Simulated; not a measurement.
System: C, space group P6_3/mmc (No. 194).

Structure:
```cif
data_structure
_symmetry_space_group_name_H-M 'P 1'
_symmetry_Int_Tables_number 1
_cell_length_a 2.4988
_cell_length_b 2.4988
_cell_length_c 4.1609
_cell_angle_alpha 90.000
_cell_angle_beta 90.000
_cell_angle_gamma 120.000
_cell_volume 22.50
loop_
_atom_site_label
_atom_site_type_symbol
_atom_site_fract_x
_atom_site_fract_y
_atom_site_fract_z
_atom_site_occupancy
C1 C 0.33333 0.66667 0.06280 1
C2 C 0.66667 0.33333 0.56280 1
C3 C 0.33333 0.66667 0.43720 1
C4 C 0.66667 0.33333 0.93720 1
```

Computed with an electronic-structure code: static Raman activity and infrared intensity of zone-centre phonons of an insulator with atoms at rest in the given cell, summed over the level, zero field, imaginary frequencies are negative; plane waves with PAW datasets. Level: PBEsol, no spin polarisation.

```csv
setting,value
wave cutoff,420 eV
k mesh,12×12×6
occupations,fixed
pressure,0 GPa
```

Describe the result: the Raman spectrum of the zone-centre phonons.

The strongest Raman line is at 1280.7 cm⁻¹, followed by 1200.0 (42 % of it) and 1310.3 (30 % of it).

```json
{"frequency (cm⁻¹)": "523.1", "degeneracy": "2", "Raman (Å⁴/amu)": "0"}
{"frequency (cm⁻¹)": "1061.4", "degeneracy": "1", "Raman (Å⁴/amu)": "0"}
{"frequency (cm⁻¹)": "1200.0", "degeneracy": "2", "Raman (Å⁴/amu)": "54.2"}
{"frequency (cm⁻¹)": "1242.1", "degeneracy": "1", "Raman (Å⁴/amu)": "0"}
{"frequency (cm⁻¹)": "1280.7", "degeneracy": "1", "Raman (Å⁴/amu)": "128"}
{"frequency (cm⁻¹)": "1310.3", "degeneracy": "2", "Raman (Å⁴/amu)": "38.3"}
```

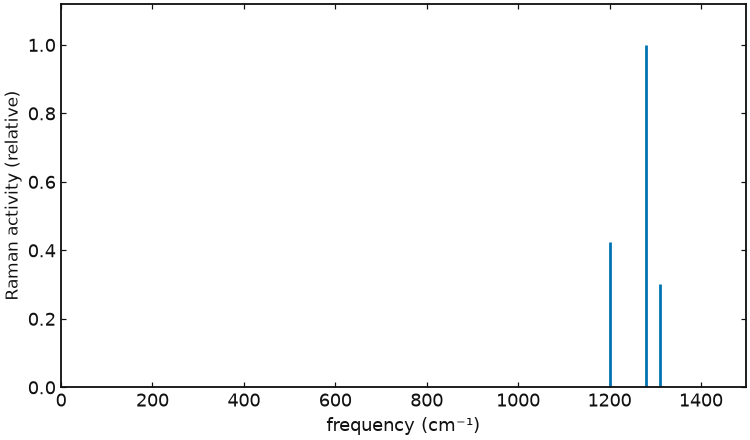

The spectrum is scaled to its strongest line. These are zero-field (TO) frequencies; inactive modes don't show.

Caveats: response not fully shown to be converged on the k mesh.

The PBEsol phonon run behind this needed 5.1 min of wall time on one thread of Arm Neoverse V2, with a peak memory of 1.4 GiB. The command was `dft run input.yaml --threads 1 --pin off --max-ram 4096MiB --backend cpu --events-out ev --progress --plain --runs-dir out`. The host was shared, and the program was a development build.
